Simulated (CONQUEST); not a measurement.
**Single-point calculation at one volume of an equation of state, with input and output: TiAl**

The run: single-point calculation at one volume of an equation of state of TiAl (Pm-3m, 2 atoms in the cell). Method and program: Kohn-Sham DFT of a periodic cell, PBEsol, PseudoDojo NC PBEsol, no spin polarisation (CONQUEST 1.3).

The structure derives from a Materials Project entry. It belongs to a series of runs on one base structure; here: volume scaled by 0.94.

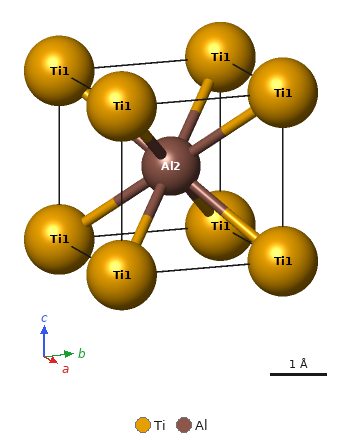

**Figure 1.** The structure as given in the input (ball-and-stick view of the cell of the calculation, seen slightly off an axis; atoms are numbered from 1 in the order of the input). Near neighbours in the crystal (not all of them lie inside the picture): Ti has 8 Al at 2.70 Å; Al has 8 Ti at 2.70 Å.

The input
```
IO.Title TiAl
IO.Coordinates coords.dat
IO.FractionalAtomicCoords T
IO.Iprint 2
IO.Iprint_init 1
General.NumberOfSpecies 2
General.PseudopotentialType hamann
AtomMove.TypeOfRun static
AtomMove.FullStress T
Grid.PointsAlongX 36
Grid.PointsAlongY 36
Grid.PointsAlongZ 36
DM.SolutionMethod diagon
Diag.MPMesh T
Diag.GammaCentred T
Diag.MPMeshX 8
Diag.MPMeshY 8
Diag.MPMeshZ 8
Diag.kT 0.00183747
minE.SCTolerance 1e-6
SC.MaxIters 100
IO.AtomChargeOutput T
%block ChemicalSpeciesLabel
1 47.880 Ti
2 26.980 Al
%endblock
```

Run as:
```bash
OMP_NUM_THREADS=1 Conquest
```

What the program printed
```
Simulation cell dimensions:     5.8849 a0 x     5.8849 a0 x     5.8849 a0

      Atomic coordinates (a0)
         Atom         X         Y         Z  Species
            1    0.0000    0.0000    0.0000        1
            2    2.9425    2.9425    2.9425        2

         Monkhorst-Pack mesh:   8 x   8 x   8 gamma-centred
        This calculation includes non-local pseudopotentials,
         with a maximum core radius of      8.23709393

    Job title: TiAl
    Job to be run: static calculation

    Ground state search:
      Support functions represented with PAO basis
      1:1 PAO to SF mapping
      Non-spin-polarised electrons
      Solving for the K matrix using diagonalisation
      Using Fermi-Dirac smearing

    Integration grid size:     36 x   36 x   36

    Integration grid spacing:  0.163 a0 x 0.163 a0 x 0.163 a0

    Number of species:  2
    --------------------------------------------------------
    |   #  mass (au)  Charge (e)  SF Rad (a0)  NSF  Label  |
    --------------------------------------------------------
    |   1     47.880      12.000        8.500   19  Ti     |
    |   2     26.980       3.000        8.500   13  Al     |
    --------------------------------------------------------
          SCF tolerance:                 0.00000100
          SCF iterations:               100

    LibXC version:  6. 2. 2
    Using the GGA functional Perdew, Burke & Ernzerhof SOL
    Using the GGA functional Perdew, Burke & Ernzerhof SOL

           radial cut-off to be used is taken to be max PAO cut-off radius for this species:    8.226919

           greatest ang. mom. for making density from PAOs:  2

           radial cut-off to be used is taken to be max PAO cut-off radius for this species:    8.237094

           greatest ang. mom. for making density from PAOs:  2
    Minimum blocs/proc is      729. Maximum blocs/proc is      729
    set_atom_dens: In set_atomic_density, electrons :      15.000000000000
 matrix_size & matrix_size_padH =           32          32

    Screened ion int: energy:     -46.703805137198 Ha

    new_SC_potl: Starting.  Tolerance:  0.10000E-05

    PulayMixSC: Starting Pulay mixing, A_up =  0.500 A_dn =  0.500
    PulayMixSC: Spin non-polarised calculation.
          Harris-Foulkes Energy            :       -61.630164348509474 Ha
          GroundState Energy (E-(1/2)TS)   :       -61.630534411959601 Ha
          Free Energy (E-TS)               :       -61.630904475409736 Ha
          DFT Total Energy                 :       -61.619230122234619 Ha
          Total number of electrons        :        14.999999999999917
    PulayMixSC: Pulay iteration     1 residual:              0.44321E-02
          Harris-Foulkes Energy            :       -61.627262251858852 Ha
          GroundState Energy (E-(1/2)TS)   :       -61.627618678560800 Ha
          Free Energy (E-TS)               :       -61.627975105262742 Ha
          DFT Total Energy                 :       -61.622238828694165 Ha
          Total number of electrons        :        15.000016464013468
    PulayMixSC: Pulay iteration     2 residual:              0.25618E-02
          Harris-Foulkes Energy            :       -61.625853706164641 Ha
          GroundState Energy (E-(1/2)TS)   :       -61.626232673326015 Ha
          Free Energy (E-TS)               :       -61.626611640487390 Ha
          DFT Total Energy                 :       -61.625057241332691 Ha
          Total number of electrons        :        15.000024596159665
    PulayMixSC: Pulay iteration     3 residual:              0.12209E-02
          Harris-Foulkes Energy            :       -61.625561477554335 Ha
          GroundState Energy (E-(1/2)TS)   :       -61.625936606339735 Ha
          Free Energy (E-TS)               :       -61.626311735125128 Ha
          DFT Total Energy                 :       -61.625546962281284 Ha
          Total number of electrons        :        15.000035653750823
    PulayMixSC: Pulay iteration     4 residual:              0.14762E-03
          Harris-Foulkes Energy            :       -61.625554159896410 Ha
          GroundState Energy (E-(1/2)TS)   :       -61.625929754627442 Ha
          Free Energy (E-TS)               :       -61.626305349358475 Ha
          DFT Total Energy                 :       -61.625553943433417 Ha
          Total number of electrons        :        15.000035282928920
    PulayMixSC: Pulay iteration     5 residual:              0.14407E-04
          Harris-Foulkes Energy            :       -61.625554431998289 Ha
          GroundState Energy (E-(1/2)TS)   :       -61.625929866974737 Ha
          Free Energy (E-TS)               :       -61.626305301951184 Ha
          DFT Total Energy                 :       -61.625554405574455 Ha
          Total number of electrons        :        15.000034108955886
    PulayMixSC: Pulay iteration     6 residual:              0.48071E-05
          Harris-Foulkes Energy            :       -61.625554172604460 Ha
          GroundState Energy (E-(1/2)TS)   :       -61.625929645293368 Ha
          Free Energy (E-TS)               :       -61.626305117982277 Ha
          DFT Total Energy                 :       -61.625554172603998 Ha
          Total number of electrons        :        15.000033555188841
    PulayMixSC: Pulay iteration     7 residual:              0.19078E-07
    PulayMixSC: Reached SCF tolerance of  0.19078E-07 after      7 iterations
      | Number of electrons      =        15.000034
      |* band energy as 2Tr[K.H] =       -16.272007364962036 Ha
      |  screened ion-ion energy =       -46.703805137198394 Ha
      |  Ha correction           =         0.272806113589299 Ha
      |  XC correction           =         1.077452239845573 Ha
      | GS Energy as E-(1/2)TS   =       -61.625929645293368 Ha
      | Free Energy as E-TS      =       -61.626305117982277 Ha
      |* Harris-Foulkes energy   =       -61.625554172604460 Ha
      |* DFT total energy        =       -61.625554172603998 Ha
      |  estimated accuracy      =        -0.000000000000462 Ha

    force: Forces on atoms (Ha/a0)
    force:  Atom   X              Y              Z
    force:     1  -0.0000000000   0.0000000000  -0.0000000000
    force:     2  -0.0000000000  -0.0000000000  -0.0000000000

    force: Maximum force :        0.00000000(Ha/a0) on atom         1 in z direction
    force: Force Residual:        0.00000000 Ha/a0
    force: Total stress:         -7.08325021     0.00000000     0.00000000 GPa
                             0.00000000    -7.08325021     0.00000000
                             0.00000000     0.00000000    -7.08325021
    force: Average pressure:      7.08325021 GPa

    force: Finished force
    get_E_and_F: Change in energy during last step of electronic optimisation:  0.25939E-06

    BIBLIOGRAPHY: Please consider citing the following references in the conquest.bib file

    CONQUEST:         Bowler2002pt, Miyazaki2004, Nakata2020
    Basis:            Bowler2019
    DM:               Bowler:2006xr
    Pseudopotentials: Hamann2013, Bowler2019
    XC references from LibXC:
```

File coords.dat
```
    5.8849226099     0.0000000000     0.0000000000
    0.0000000000     5.8849226099     0.0000000000
    0.0000000000     0.0000000000     5.8849226099
2
  0.0000000000   0.0000000000   0.0000000000 1 T T T
  0.5000000000   0.5000000000   0.5000000000 2 T T T
```

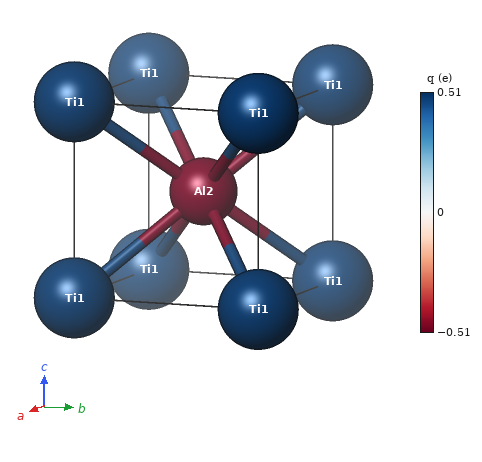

**Figure 2.** Mulliken charges, as the colour of each atom (ball-and-stick view of the cell of the calculation, seen at an oblique angle; atoms are numbered from 1 in the order of the input). By element: Ti +0.49 and Al −0.49 e.

Results in brief

- outcome: converged
- space group (tolerance 0.01 Å): Pm-3m (221)
- electrons treated: 15
- free energy: −1676.9372 eV
- Fermi energy: −7.362 eV
- gap on the k-point mesh: none (metallic)
- pressure: 7.08 GPa
- largest force (length of the vector): under 0.001 eV/Å
- hardware: 1 thread of Intel Xeon @ 2.50GHz (Skylake/Cascade Lake), 32 GiB of memory available, shared host
- wall time: 2.7 min
- peak memory: 0.73 GiB

Remarks

The cell is under a pressure of 7.1 GPa at this level, so it is not at its volume of zero pressure.
